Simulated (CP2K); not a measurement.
**Energy of HfO2 along an even scaling of the cell**

System: HfO2 (Fm-3m, 3 atoms in the cell).
Method: Kohn-Sham DFT of a periodic cell, PBEsol, GTH-PBE with UZH-TZVP basis, no spin polarisation (CP2K 2026.2).

The 6 runs differ only in the geometry, by an even scaling of the cell at fixed fractional positions. The structure derives from an entry of the Crystallography Open Database.

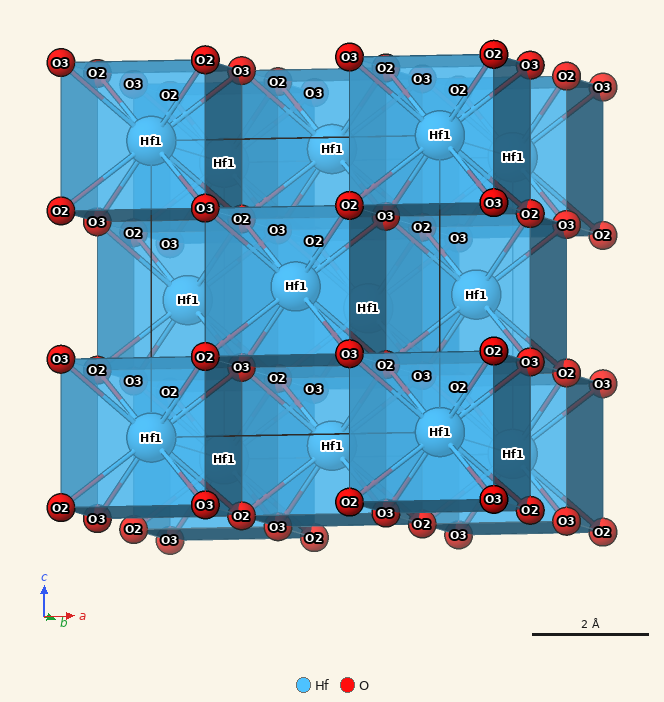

Figure 1. The structure of run 4 (polyhedral view of the cell 4 times as large as that of the calculation, set on its symmetry axes, seen at an oblique angle; polyhedra are completed across the faces of the cell; atoms are numbered from 1 in the order of the input).

## Input of run 4
```
&GLOBAL
  PROJECT hfo2_eos
  RUN_TYPE ENERGY_FORCE
  PRINT_LEVEL LOW
&END GLOBAL
&FORCE_EVAL
  METHOD QS
  STRESS_TENSOR ANALYTICAL
  &DFT
    BASIS_SET_FILE_NAME BASIS_MOLOPT_UZH
    POTENTIAL_FILE_NAME POTENTIAL_UZH
    WFN_RESTART_FILE_NAME previous-RESTART.kp
    &MGRID
      CUTOFF 600
      REL_CUTOFF 60
      NGRIDS 4
    &END MGRID
    &QS
      METHOD GPW
      EPS_DEFAULT 1.0E-10
    &END QS
    &KPOINTS
      SCHEME MONKHORST-PACK 9 9 9
      GAMMA_CENTERED T
      SYMMETRY T
      SYMMETRY_BACKEND SPGLIB
    &END KPOINTS
    &SCF
      SCF_GUESS RESTART
      EPS_SCF 1.0E-6
      MAX_SCF 100
      ADDED_MOS 15
      CHOLESKY OFF
      EPS_EIGVAL 1.0E-7
      &DIAGONALIZATION ON
        ALGORITHM STANDARD
      &END DIAGONALIZATION
      &MIXING ON
        METHOD BROYDEN_MIXING
        ALPHA 0.4
        BETA 1.5
        NBUFFER 8
      &END MIXING
      &SMEAR ON
        METHOD FERMI_DIRAC
        ELECTRONIC_TEMPERATURE [K] 300.557
      &END SMEAR
    &END SCF
    &XC
      &XC_FUNCTIONAL
        &GGA_X_PBE_SOL
        &END GGA_X_PBE_SOL
        &GGA_C_PBE_SOL
        &END GGA_C_PBE_SOL
      &END XC_FUNCTIONAL
    &END XC
    &PRINT
      &KPOINTS ON
      &END KPOINTS
      &MULLIKEN ON
      &END MULLIKEN
      &MO ON
        ENERGIES T
        OCCUPATION_NUMBERS T
        &EACH
          QS_SCF 0
        &END EACH
        ADD_LAST NUMERIC
      &END MO
    &END PRINT
  &END DFT
  &SUBSYS
    &CELL
      ABC 3.6408045407 3.6408045408 3.6408045407
      ALPHA_BETA_GAMMA 59.9999999985 59.9999999995 59.9999999996
      PERIODIC XYZ
    &END CELL
    &COORD
      Hf  0.0000000000 0.0000000000 0.0000000000
      O   5.4612068111 3.1530292226 2.2295283445
      O   1.8204022704 1.0510097409 0.7431761148
    &END COORD
    &KIND Hf
      BASIS_SET TZVP-MOLOPT-PBE-GTH-q12
      POTENTIAL GTH-PBE-q12
    &END KIND
    &KIND O
      BASIS_SET TZVP-MOLOPT-PBE-GTH-q6
      POTENTIAL GTH-PBE-q6
    &END KIND
    &PRINT
      &ATOMIC_COORDINATES ON
      &END ATOMIC_COORDINATES
      &CELL ON
      &END CELL
    &END PRINT
  &END SUBSYS
  &PRINT
    &FORCES ON
    &END FORCES
    &STRESS_TENSOR ON
    &END STRESS_TENSOR
  &END PRINT
&END FORCE_EVAL
```

Command:
```bash
OMP_NUM_THREADS=2 cp2k.psmp -i hfo2_eos.inp -o hfo2_eos.out
```

Lattice vectors (Å) and fractional positions of run 4:
```
   3.640805    0.000000    0.000000
   1.820402    3.153029    0.000000
   1.820402    1.051010    2.972704
Hf  0.000000  0.000000  0.000000
O   0.750000  0.750000  0.750000
O   0.250000  0.250000  0.250000
```

Run 3 has the same physical settings and fractional positions; its lattice vectors (Å) are:
```
   3.592576    0.000000    0.000000
   1.796288    3.111262    0.000000
   1.796288    1.037087    2.933326
```

## Results, with one run withheld

```tsv
run	volume per atom (Å³)	free energy per atom, from the lowest run given (meV)	pressure (GPa)	gap on the mesh (eV)
1	10.483	0.00	0.55	4.06
2	10.706	3.03	−4.81	3.99
3	10.929	?	?	?
4	11.375	51.70	−17.79	3.82
5	11.598	78.91	−21.24	3.76
6	11.821	110.11	−24.31	3.70
```

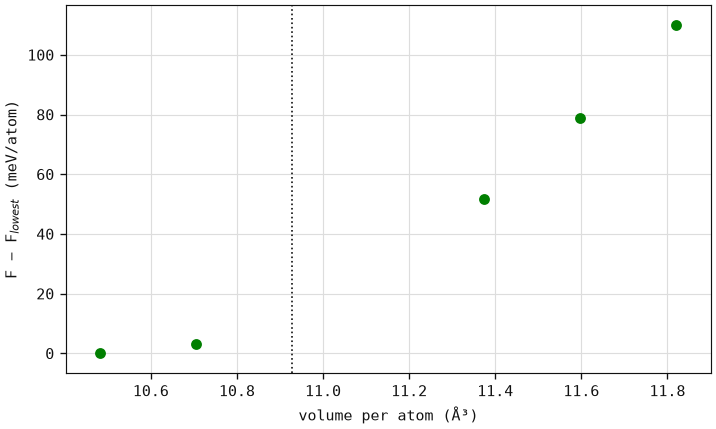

Figure 2. Free energy per atom of the runs given; the dotted line marks run 3.

Fit the runs given and predict run 3.

A cubic polynomial in V^(−2/3) (the Birch–Murnaghan form), fitted to the 5 runs given, misses them by at most 0.11 meV per atom. With x = V^(−2/3) − 0.20005 Å⁻², it reads F = 31.824 − 7524.2 x + 4.3549e+05 x² + 1.0348e+06 x³ (meV per atom). At run 3 it gives 13.18 meV per atom, and the run itself gives 13.14. The slope of the fit gives a pressure −dF/dV of −9.68 GPa there, and the run prints −9.62 GPa. The two needn't agree exactly: the fit is approximate, and the printed stress is taken on a finite basis. The fit has its minimum at 10.508 Å³ per atom, where V d²F/dV² gives 272 GPa: the bulk modulus at this level, since symmetry fixes the shape and the positions. The gap on the mesh goes, without turning, from 4.06 eV in run 1 to 3.70 eV in run 6; run 3 has 3.93 eV. These are gaps of this functional on this mesh, which can miss the band edges; they aren't the measured gap.

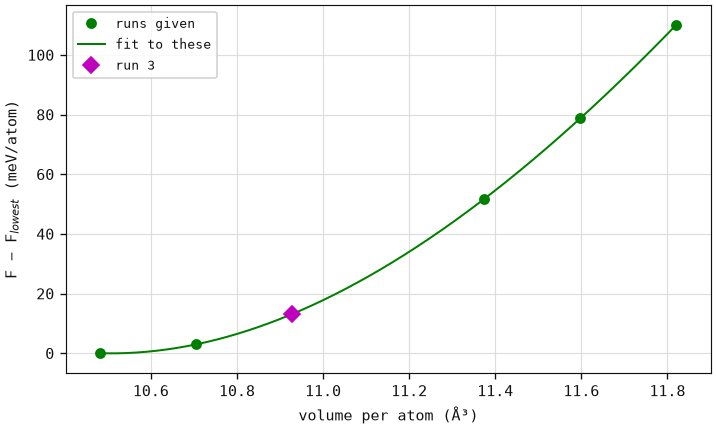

Figure 3. The fit and the withheld run.

## Some lines of the output (run 3)
```
[...]
 MO| Band gap:            0.239483 a.u.          6.516652 eV
 MO| Band gap:            0.232625 a.u.          6.330047 eV
 MO| Band gap:            0.215973 a.u.          5.876928 eV
 MO| Band gap:            0.187062 a.u.          5.090220 eV
 MO| Band gap:            0.151649 a.u.          4.126588 eV
 MO| Band gap:            0.148704 a.u.          4.046428 eV
 MO| Band gap:            0.176442 a.u.          4.801220 eV
 MO| Band gap:            0.209881 a.u.          5.711160 eV
 MO| Band gap:            0.223023 a.u.          6.068769 eV
 MO| Band gap:            0.206819 a.u.          5.627836 eV
 MO| Band gap:            0.196560 a.u.          5.348659 eV
 MO| Band gap:            0.196828 a.u.          5.355957 eV
 MO| Band gap:            0.165970 a.u.          4.516276 eV
 MO| Band gap:            0.172778 a.u.          4.701542 eV
```

Notes: Spin–orbit coupling is left out, which matters for Hf.

Timing: 6 timed runs behind this (PBEsol single point; inputs of 3 atoms) needed 42 to 60 s of wall time each (median 49 s), on 2 threads of Arm Neoverse V1. The hosts were shared, so the times are rough.
